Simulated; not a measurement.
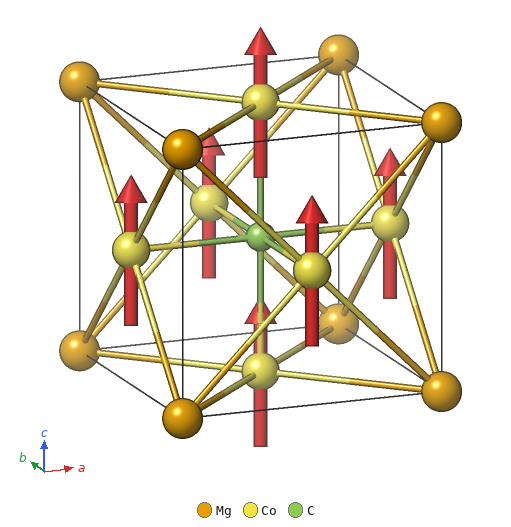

A ball-and-stick rendering, viewed slightly off an axis. Thin lines show the simulation cell, with boundary atoms drawn in all their periodic places. Arrows are the site magnetic moments above 0.25 μB (those induced on non-metal atoms are left out); longer means larger, and red and blue are up and down (without spin-orbit coupling the axis itself is arbitrary).

This is the state reached for MgCo$_{3}$C. Method used: DFT PBE, scalar-relativistic, plane waves, PAW. It ran with wavefunction cutoff 420 eV, k-point mesh 10×10×10, Gaussian smearing of 0.1 eV, collinear spins.

### What is the magnetic arrangement?

Ferromagnetic (within this cell). Site moments: 3 Co +0.4 μB. The net spin moment of the whole cell is 1.1 μB.

Source of the structure: a structure listed in the Materials Project. A relaxation with DFT PBE, scalar-relativistic, plane waves, PAW gave the geometry drawn.

Run time: the PBE cell relaxation behind this (5 atoms in its input) took 88 s on one thread of Arm Neoverse V1, with a peak memory of 0.47 GiB. The host was shared with other jobs. The program was a development build.
